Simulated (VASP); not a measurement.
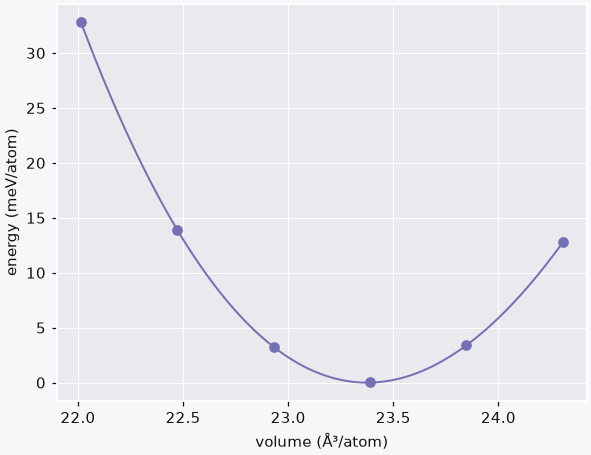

The plot gives the computed energy against volume for ThS, space group Fm-3m (No. 225).

Structure:
```cif
data_structure
_symmetry_space_group_name_H-M 'P 1'
_symmetry_Int_Tables_number 1
_cell_length_a 4.0178
_cell_length_b 4.0178
_cell_length_c 4.0178
_cell_angle_alpha 60.000
_cell_angle_beta 60.000
_cell_angle_gamma 60.000
_cell_volume 45.86
loop_
_atom_site_label
_atom_site_type_symbol
_atom_site_fract_x
_atom_site_fract_y
_atom_site_fract_z
_atom_site_occupancy
Th1 Th 0.00000 0.00000 0.00000 1
S1 S 0.50000 0.50000 0.50000 1
```

Method: plane-wave DFT, no spin polarisation; energies at scaled volumes of the given cell, shape and fractions fixed, counted from the fit's minimum, third-order Birch-Murnaghan fit (VASP 6.6.1). Level: PBE.

| setting | value |
| --- | --- |
| k mesh | 8×8×8 |
| occupations | Fermi–Dirac |
| smearing width | 0.05 eV |
| potentials | VASP PAW PBE potentials, recommended |
| wave cutoff | 520 eV |

This calculation gives: equilibrium volume 23.38 Å³/atom and bulk modulus 119 GPa.

Now S is replaced by N on all its sites, which gives ThN in the same structure. The second calculation uses k mesh 9×9×9. How do these quantities change?

The equilibrium volume falls from 23.38 to 17.32 Å³/atom (−26 %) and the bulk modulus rises from 119 to 179 GPa (+50 %).

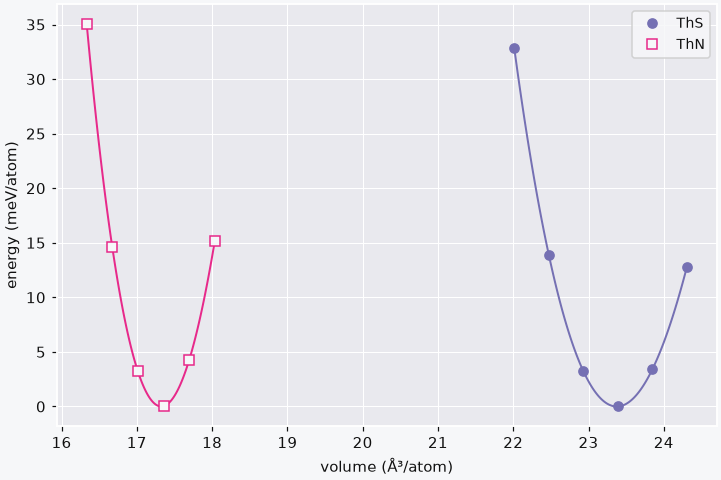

The two results together.

For both, limits of the calculation: spin-orbit coupling left out, heavy elements.

V0 and the bulk modulus come from third-order Birch–Murnaghan fits.

Wall times with 2 atoms in the input: PBE single point (2 runs), 18 to 19 s each; PBE equation of state (11 runs), 18 s to 2.1 min each. They ran on one MPI rank of AMD EPYC 9R45 (Zen 5) or Intel Xeon Platinum 8559C (Emerald Rapids). Launch command: `mpirun -np 1 vasp_std > vasp.out`. The times give a sense of scale, and aren't a controlled comparison. The hosts were shared with other jobs.
